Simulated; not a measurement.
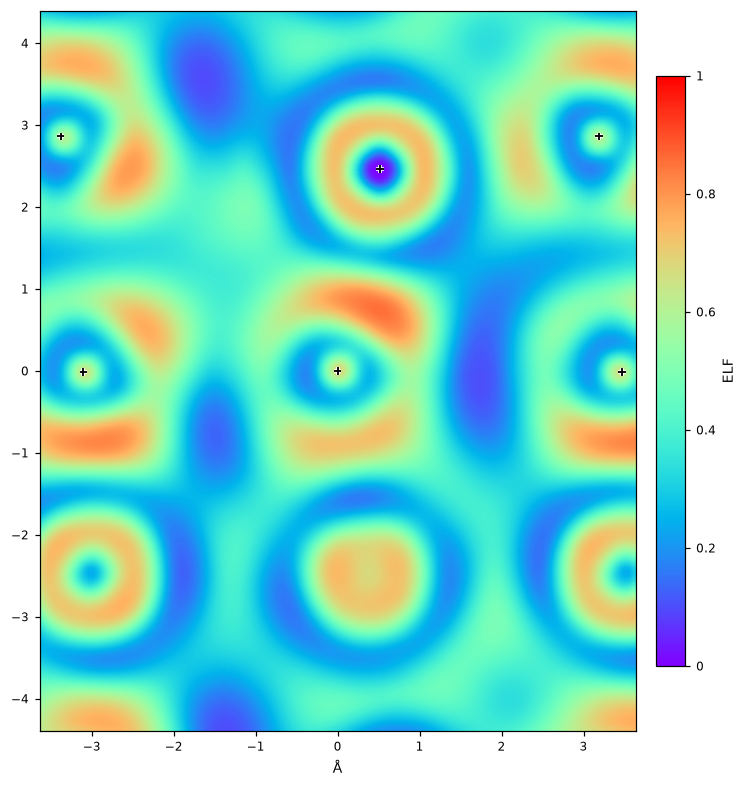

The ELF on a plane through atoms (crosses mark nuclei in the plane).

Theory: DFT r2SCAN, scalar-relativistic, plane waves, PAW.

Candidates:
A. WS2, a = 3.18 Å, b = 3.18 Å, c = 16.95 Å, α = 90.00°, β = 90.00°, γ = 120.00°. Space group P-6m2; a cell that goes back to a database of computed crystals (as listed there, or changed since), not necessarily the ambient phase.
B. Si2W, a = 6.52 Å, b = 6.57 Å, c = 8.09 Å, α = 92.06°, β = 92.47°, γ = 92.59°. Space group P1; a generated structure, not necessarily the stable one.

Which system is this?

Candidate B: Si2W on the (100) plane of the conventional cell, which holds Si and W.

Time and hardware: of two timed runs behind this (r2SCAN single point), the shorter took 71 s of wall time and the longer 78 s, on 1 to 4 threads of AMD EPYC (Zen 3) or Intel Xeon 6975P-C (Granite Rapids). Shared hosts; development build.
